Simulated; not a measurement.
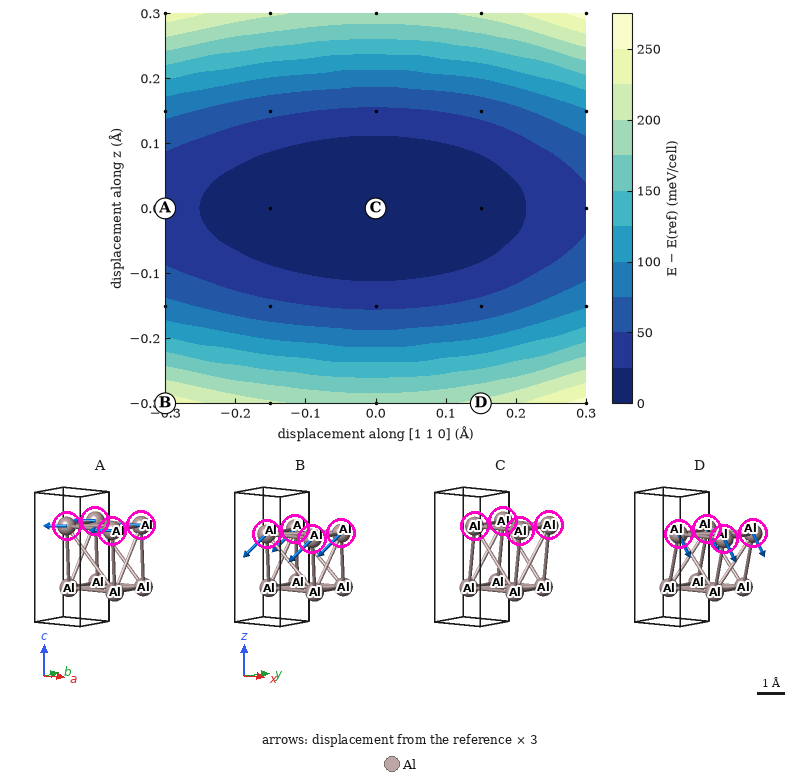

A crystal of Al (P6_3/mmc): an Al atom (one in each cell of 2 atoms) is moved over the plane of the Cartesian directions [1 1 0] and z, all else fixed. The map is interpolated between the computed points (dots). The lettered frames are marked on it. Style: ball-and-stick. Shown: the cell of the calculation, repeated 2 × 2 × 1 with one cell outlined, nearly along the normal of the scanned plane. The ringed atoms are those of the scanned coordinates. Blue arrows: displacements from the reference.

Level of theory: DFT r2SCAN, scalar-relativistic, plane waves, PAW. (plane-wave cutoff 500 eV; k-point mesh 18 × 18 × 10; occupations gaussian; smearing width 0.15 eV; no spin polarisation). Energies (free energies at the smearing named) are counted from the cell as listed in its source, which wasn't relaxed.

**Describe the energy landscape.**

In pairs of (displacement along [1 1 0] (Å); displacement along z (Å)): the lowest computed point lies at (0.00, 0.00) (0.0 meV/cell), the highest at (0.30, −0.30), (0.30, 0.30) (260.0 meV/cell).  Over the ranges scanned the energy rises more along the second axis, the displacement along z. The frames lie at A (−0.30, 0.00): 33.0 meV/cell, B (−0.30, −0.30): 239.3 meV/cell, C (0.00, 0.00): 0.0 meV/cell, D (0.15, −0.30): 206.3 meV/cell.

The computed points:

Rows: displacement along [1 1 0] (Å); columns: displacement along z (Å); values in meV/cell.

|  | −0.30 | −0.15 | 0.00 | 0.15 | 0.30 |
| --- | --- | --- | --- | --- | --- |
| −0.30 | 239.3 | 82.4 | 33.0 | 82.4 | 239.3 |
| −0.15 | 203.6 | 56.0 | 9.3 | 56.0 | 203.6 |
| 0.00 | 189.6 | 45.6 | 0.0 | 45.6 | 189.6 |
| 0.15 | 206.3 | 57.9 | 11.0 | 57.9 | 206.3 |
| 0.30 | 260.0 | 97.4 | 46.3 | 97.4 | 260.0 |

Cost: 15 of the runs behind this (r2SCAN single point; inputs of 2 atoms) needed 7.3 to 73 s of wall time each (median 51 s), on one thread of Arm Neoverse V1. Launch command: `dft run input.yaml --threads 1 --pin off --max-ram 2560MiB --backend cpu --events-out ev --progress --plain --runs-dir out`. The hosts were shared, and the program was a development build.
